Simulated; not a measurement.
# HfO₂: what the fields show

Input

```
crystal:
  lattice:
    - [5.21946336, 0.0, 0.0]
    - [0.0, 5.00476369, 0.0]
    - [0.0, 0.0, 5.03268505]
  atoms:
    - { symbol: Hf, position: [0.966994, 0.73252082, 0.74144035] }
    - { symbol: Hf, position: [0.533006, 0.73252082, 0.24144035] }
    - { symbol: Hf, position: [0.466994, 0.26747918, 0.74144035] }
    - { symbol: Hf, position: [0.033006, 0.26747918, 0.24144035] }
    - { symbol: O, position: [0.63212745, 0.9286454, 0.87926726] }
    - { symbol: O, position: [0.86787255, 0.9286454, 0.37926726] }
    - { symbol: O, position: [0.23394852, 0.53988305, 0.49229239] }
    - { symbol: O, position: [0.26605148, 0.53988305, 0.99229239] }
    - { symbol: O, position: [0.76605148, 0.46011695, 0.99229239] }
    - { symbol: O, position: [0.73394852, 0.46011695, 0.49229239] }
    - { symbol: O, position: [0.13212745, 0.0713546, 0.87926726] }
    - { symbol: O, position: [0.36787255, 0.0713546, 0.37926726] }
hamiltonian:
  xc: rpbe
  pseudopotentials: { kind: paw }
kpoints:
  mp_grid: { grid: [5, 6, 5] }
scf:
  occupations: { method: fermi_dirac, width: 0.05 }
output:
  forces: true
  stress: true
  write_density: true
  write_potential: true
  elf: true
  volumetric_format: npy
relax:
  f_tol: 0.01
  max_steps: 40
  cell: { stress_tol: 0.05 }
```

Command:

```sh
dft run input.yaml --threads 4 --pin off --max-ram 11264MiB --backend cpu --events-out ev --progress --plain --runs-dir out
```

Below, planes, directions and counts refer to the conventional cell (a = 5.35 Å, b = 5.10 Å, c = 5.14 Å, α = 90.00°, β = 90.00°, γ = 90.00°).

The fields are those of the relaxed geometry.

Space group Pca2₁; a cell that goes back to a database of computed crystals (as listed there, or changed since), not necessarily the ambient phase.

Theory: Kohn-Sham DFT of a periodic cell, RPBE, built-in PAW.

In a PAW calculation such maps are meaningful between the atoms, not at the nuclei.

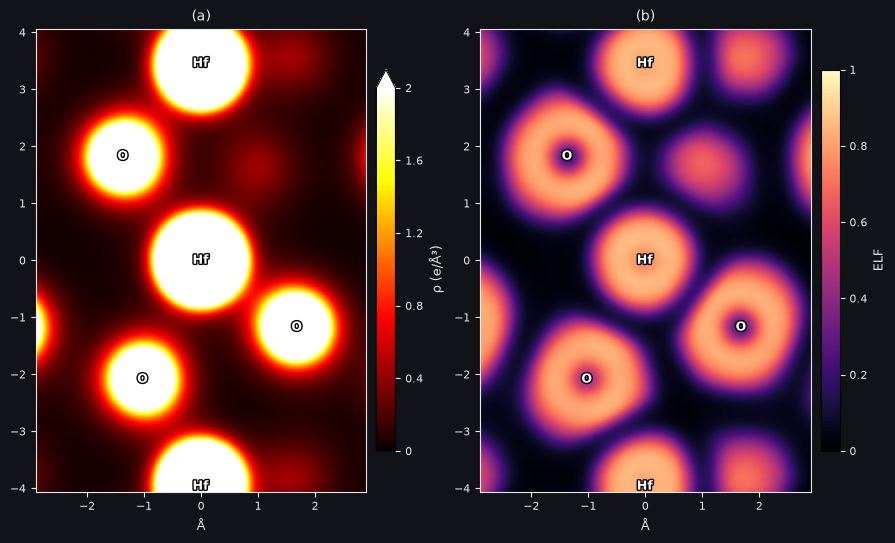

Figure 1. (a) valence pseudo-density; (b) ELF on the (101) plane of the conventional cell.

Question: Describe what can be read from this map.

Answer:
- The section cuts through Hf and O sites.
- Atoms just off the plane (O, 0.9 Å away) can leave unmarked features too.
- Hf–O (2.05 Å): ρ at the midpoint is about 0.84 e/Å³; the ELF peaks at about 0.85 in the valence shell of O, 0.6 Å from its nucleus, and drops to about 0.20 between the two atoms (no localised pair shows between them).
- Hf–O (2.14 Å): ρ is about 0.67 e/Å³ halfway; the ELF peaks at about 0.85 in the valence shell of O, 0.6 Å from its nucleus, and drops to about 0.20 between the two atoms; no localised pair shows between them.
- Hf–O (2.28 Å): ρ at the midpoint is about 0.46 e/Å³; the ELF peaks at about 0.85 in the valence shell of O, 0.6 Å from its nucleus, and drops to about 0.15 between the two atoms: no localised pair shows between them.
- Hf–O (2.34 Å): the density is about 0.39 e/Å³ at the midpoint; the ELF peaks at about 0.85 in the valence shell of O, 0.6 Å from its nucleus, and drops to about 0.10 between the two atoms: no shared electron pair shows on this line.
- Between the atoms the lowest density in this plane is 0.03 e/Å³.
- The features right at Hf lie inside the PAW spheres, where the map follows smoothed inner orbitals and isn't to be read closely.

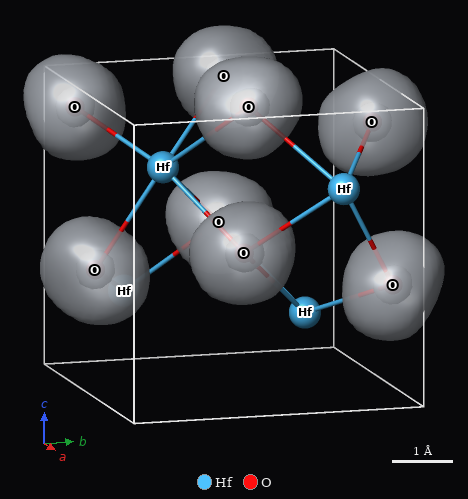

Figure 2. Isosurface of the ELF at 0.65 (grey), seen slightly off an axis. Only the valence region is drawn (cores and ρ < 0.01 e/Å³ removed). Sticks mark near contacts.

Question: Describe the localisation domains.

Answer: The ELF exceeds this value in eight regions wrapped around O (the valence shell of each), counted in one cell of 12 atoms. Any copies at cell faces, edges or corners count once.

Question: Does the calculation give a band gap?

Answer: It is gapped, with a Kohn–Sham gap of 4.4 eV at the computed k-points (the band edges may lie off the mesh, which would make the gap smaller).

The RPBE cell relaxation behind this (12 atoms in its input) took 3.5 min of wall time on 4 threads of Intel Xeon at 2.5 GHz (Skylake/Cascade Lake), with a peak memory of 0.81 GiB. The host was shared, so the time is rough. The program was a development build.
